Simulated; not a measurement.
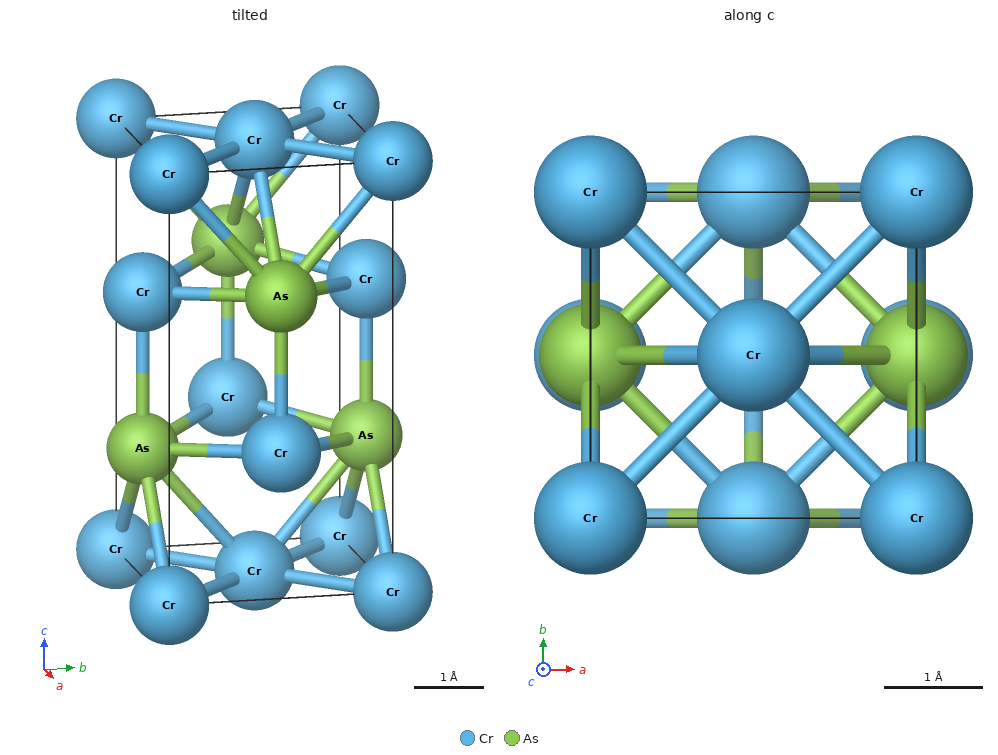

Crystal structure, ball-and-stick style, seen slightly off an axis and along the c axis. The edges of the conventional unit cell are marked. Cell: a = 3.35 Å, b = 3.35 Å, c = 6.49 Å, α = 90.00°, β = 90.00°, γ = 90.00°.

The structure comes from a structure as deposited in the Crystallography Open Database. The cell was then strained or its atoms displaced on purpose. It was run through an electronic-structure code as a DFT input.

Caption:

The formula is Cr2As. Space group P4/nmm (No. 129), lattice primitive tetragonal. Atoms per cell: 6 (4 Cr, 2 As). Each As atom has nine Cr at about 2.4 to 2.6 Å around it. Cr takes two kinds of site: 2a with four Cr and four As (about 2.4 Å to Cr, 2.6 Å to As); 2c with five As in a distorted square pyramidal arrangement at about 2.4 Å. Some metal-metal contacts may not be counted. The bonds build a three-dimensional framework.

Electronic-structure method: DFT PBEsol, scalar-relativistic, plane waves, PAW. Parameters: wavefunction cutoff 420 eV, the zone sampled with 10×10×6 points, Gaussian smearing of 0.1 eV, collinear spins.

Which atoms carry magnetic moments in this run, and how do they order?

The state reached is ferrimagnetic. Sizes: Cr 0.4 to 1.0 μB; net moment 1.4 μB in the run's cell of 6 atoms.

Is the electronic structure metallic or gapped?

No gap: in this calculation bands cross the Fermi level.

Is this the optimised geometry for these settings?

No. The largest force is 1.30 eV/Å, on As. The pressure is 7.9 GPa. The stress isn't hydrostatic: its largest component is 15.1 GPa in size.

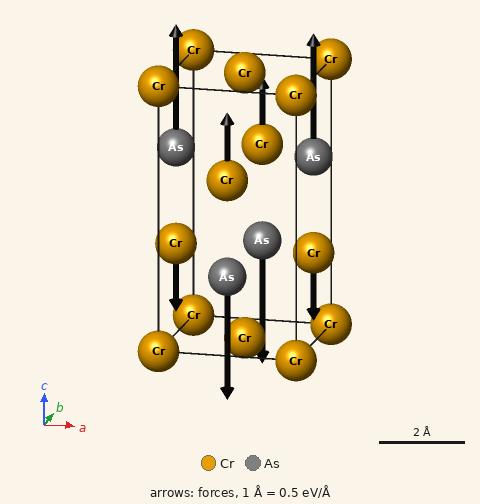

The forces as arrows. The run's cell of 6 atoms is drawn.

The PBEsol single point behind this (6 atoms in its input) took 37 s (wall time) on one thread of Intel Xeon 6975P-C (Granite Rapids), with a peak memory of 0.85 GiB. Command: `dft run input.yaml --threads 1 --pin off --max-ram 2560MiB --backend cpu --events-out ev --progress --plain --runs-dir out`. The host was shared with other jobs. The program was a development build.
